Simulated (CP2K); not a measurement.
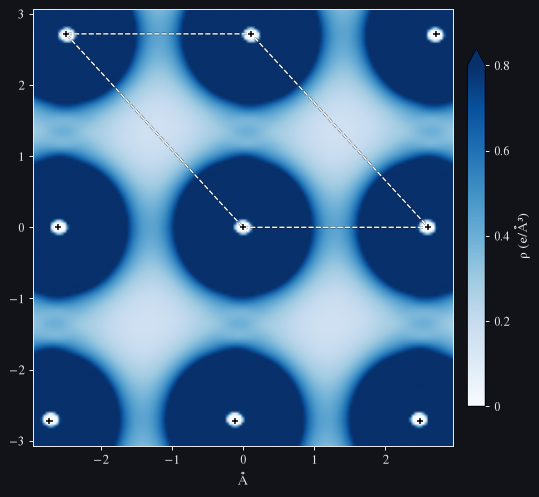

The valence pseudo-density on a plane through atoms (crosses mark nuclei in the plane).

Computed with Kohn-Sham DFT of a periodic cell, PBE, GTH-PBE with UZH-TZVP basis in CP2K.

Candidates:
A. Rh, a = 2.60 Å, b = 2.66 Å, c = 2.68 Å, α = 92.75°, β = 116.83°, γ = 118.73°. Space group P-1; changed on purpose from its base cell (cell strained at random at fixed volume); computed pressure about 11 GPa in this cell.
B. YN, a = 4.88 Å, b = 4.88 Å, c = 4.88 Å, α = 90.00°, β = 90.00°, γ = 90.00°. Space group Fm-3m; computed pressure about 4 GPa in this cell.
C. InP, a = 4.14 Å, b = 4.14 Å, c = 4.14 Å, α = 60.00°, β = 60.00°, γ = 60.00°. Space group P1; changed on purpose from its base cell (atoms moved at random by about 0.05 A); not relaxed (largest force 1.0 eV/Å); computed pressure about 4 GPa in this cell.

Q: Which candidate gave the map?

A: Candidate A: Rh on the (011̄) plane of the conventional cell, which holds Rh. Rh–Rh (2.60 Å): the density is about 0.44 e/Å³ at the midpoint. Rh–Rh (2.72 Å): the density is about 0.4 e/Å³ at the midpoint.

Run times: 3 timed runs behind this (PBE single point) took 96 s to 4.8 min of wall time each, on one thread of Arm Neoverse V1. Launch command of the longest: `OMP_NUM_THREADS=1 cp2k.psmp -i rh_scf.inp -o rh_scf.out`. The hosts were shared, so the times are rough.
